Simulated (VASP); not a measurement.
## Energy of KMgF3 along an even scaling of the cell

System: KMgF3 (Pm-3m, 5 atoms in the cell).
Method: Kohn-Sham DFT of a periodic cell, PBEsol, VASP PAW PBE potentials, recommended, no spin polarisation (VASP 6.6.1).

The 7 runs differ only in the geometry, by an even scaling of the cell at fixed fractional positions. The structure derives from an entry of the Crystallography Open Database.

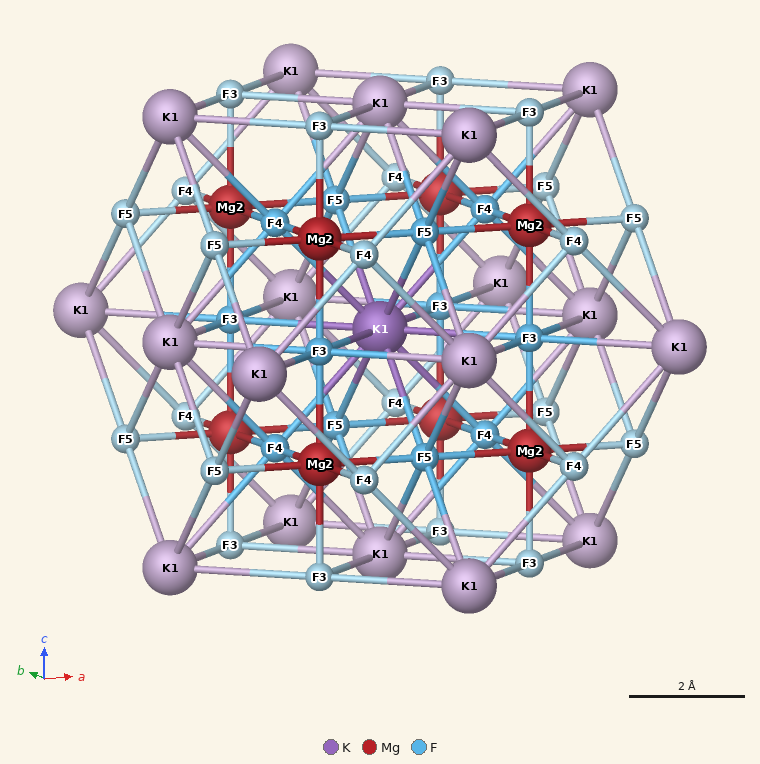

Figure 1. The structure of run 4 (ball-and-stick view of the cell of the calculation, seen slightly off an axis; neighbours outside the cell are drawn fainter; atoms are numbered from 1 in the order of the input).

## INCAR of run 4
```
SYSTEM = KMgF3
ALGO = Normal
EDIFF = 1E-7
ENCUT = 520
GGA = PS
ISIF = 2
ISMEAR = -1
KPAR = 2
LASPH = .True.
LCHARG = .True.
LREAL = .False.
LVHAR = .True.
LWAVE = .False.
NBANDS = 24
NELM = 60
PREC = Accurate
SIGMA = 0.05
```

## KPOINTS of run 4
```
k-points
0
Gamma
  7 7 7
  0 0 0
```

## POSCAR of run 4
```
KMgF3
1.0
    3.9859000000      0.0000000000      0.0000000000
    0.0000000000      3.9859000000      0.0000000000
    0.0000000000      0.0000000000      3.9859000000
K Mg F
1 1 3
Direct
    0.5000000000      0.5000000000      0.5000000000
    0.0000000000      0.0000000000      0.0000000000
    0.0000000000      0.0000000000      0.5000000000
    0.0000000000      0.5000000000      0.0000000000
    0.5000000000      0.0000000000      0.0000000000
```

Command:
```bash
cat potpaw_PBE.64/K_sv/POTCAR potpaw_PBE.64/Mg/POTCAR potpaw_PBE.64/F/POTCAR > POTCAR
mpirun -np 2 vasp_std > vasp.out
```

Lattice vectors (Å) and fractional positions of run 4:
```
   3.985900    0.000000    0.000000
   0.000000    3.985900    0.000000
   0.000000    0.000000    3.985900
K   0.500000  0.500000  0.500000
Mg  0.000000  0.000000  0.000000
F   0.000000  0.000000  0.500000
F   0.000000  0.500000  0.000000
F   0.500000  0.000000  0.000000
```

Run 6 has the same physical settings and fractional positions; its lattice vectors (Å) are:
```
   4.038352    0.000000    0.000000
   0.000000    4.038352    0.000000
   0.000000    0.000000    4.038352
```

## Results, with one run withheld

```csv
run,volume per atom (Å³),"free energy per atom, from the lowest run given (meV)",pressure (GPa),gap on the mesh (eV)
1,11.905,13.10,5.19,7.63
2,12.159,5.88,3.25,7.47
3,12.412,1.63,1.51,7.31
4,12.665,0.00,−0.07,7.16
5,12.918,0.72,−1.48,7.01
6,13.172,?,?,?
7,13.425,8.28,−3.87,6.74
```

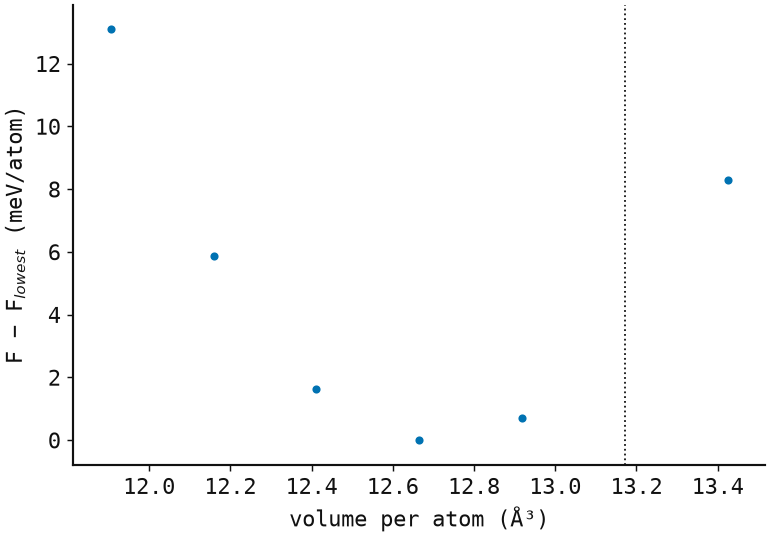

Figure 2. Free energy per atom of the runs given; the dotted line marks run 6.

Estimate the energy of run 6 from the others.

A cubic polynomial in V^(−2/3) (the Birch–Murnaghan form), fitted to the 6 runs given, misses them by under 0.01 meV per atom. With x = V^(−2/3) − 0.18503 Å⁻², it reads F = 0.35237 + 550.12 x + 1.9503e+05 x² + 2.7879e+05 x³ (meV per atom). At run 6 it gives 3.56 meV per atom, and the run itself gives 3.55. The slope of the fit gives a pressure −dF/dV of −2.41 GPa there, and the run prints −2.73 GPa. The two needn't agree exactly: the fit is approximate, and the printed stress carries an error of its own. The fit has its minimum at 12.710 Å³ per atom, where V d²F/dV² gives 73.2 GPa: the bulk modulus at this level, since symmetry fixes the shape and the positions. The gap on the mesh goes, without turning, from 7.63 eV in run 1 to 6.74 eV in run 7; run 6 has 6.87 eV. These are gaps of this functional on this mesh, which can miss the band edges; they aren't the measured gap.

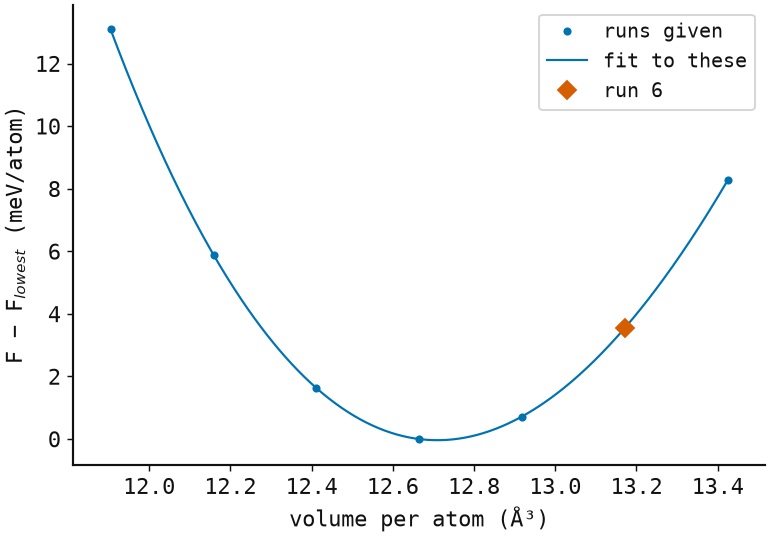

Figure 3. The fit and the withheld run.

## OSZICAR and lines of OUTCAR (run 6)
```
N       E                     dE             d eps       ncg     rms          rms(c)
DAV:   1     0.229276598013E+03    0.22928E+03   -0.17200E+04   976   0.128E+03
DAV:   2    -0.149448915205E+02   -0.24422E+03   -0.23438E+03  1272   0.342E+02
DAV:   3    -0.265732114133E+02   -0.11628E+02   -0.11564E+02  1312   0.703E+01
DAV:   4    -0.271230944125E+02   -0.54988E+00   -0.54979E+00  1320   0.892E+00
DAV:   5    -0.271261054148E+02   -0.30110E-02   -0.30110E-02  1272   0.738E-01    0.808E+00
DAV:   6    -0.252783860058E+02    0.18477E+01   -0.59232E+00  1152   0.171E+01    0.390E+00
DAV:   7    -0.252559152271E+02    0.22471E-01   -0.23003E-01  1184   0.265E+00    0.230E+00
DAV:   8    -0.252455285968E+02    0.10387E-01   -0.67526E-02  1192   0.240E+00    0.307E-01
DAV:   9    -0.252449819330E+02    0.54666E-03   -0.13370E-02  1264   0.789E-01    0.136E-01
DAV:  10    -0.252451964565E+02   -0.21452E-03   -0.78126E-04  1184   0.194E-01    0.107E-01
DAV:  11    -0.252451651006E+02    0.31356E-04   -0.97874E-05  1200   0.748E-02    0.440E-02
DAV:  12    -0.252451658969E+02   -0.79630E-06   -0.35692E-05  1104   0.454E-02    0.360E-03
DAV:  13    -0.252451661390E+02   -0.24207E-06   -0.22559E-06  1352   0.895E-03    0.186E-03
DAV:  14    -0.252451660106E+02    0.12843E-06   -0.21898E-07  1008   0.278E-03    0.132E-03
DAV:  15    -0.252451660133E+02   -0.27649E-08   -0.57238E-08   768   0.188E-03
   1 F= -.25245166E+02 E0= -.25245166E+02  d E =-.142197E-10
[... from OUTCAR:]
  free energy    TOTEN  =       -25.24516601 eV
  energy without entropy =      -25.24516601  energy(sigma->0) =      -25.24516601
 E-fermi :  -0.7183     XC(G=0):  -9.7427     alpha+bet : -9.3536
  free  energy   TOTEN  =       -25.2451660133 eV
  energy  without entropy=      -25.2451660133  energy(sigma->0) =      -25.24516601
```

Wall-clock times with 5 atoms in the input: PBEsol equation of state (6 runs), 16 to 24 s each; PBEsol single point, 23 s. They ran on 2 MPI ranks of Intel Xeon Platinum 8259CL (Skylake/Cascade Lake). Each time covers all that its run computed. The hosts were shared, so the times are rough.
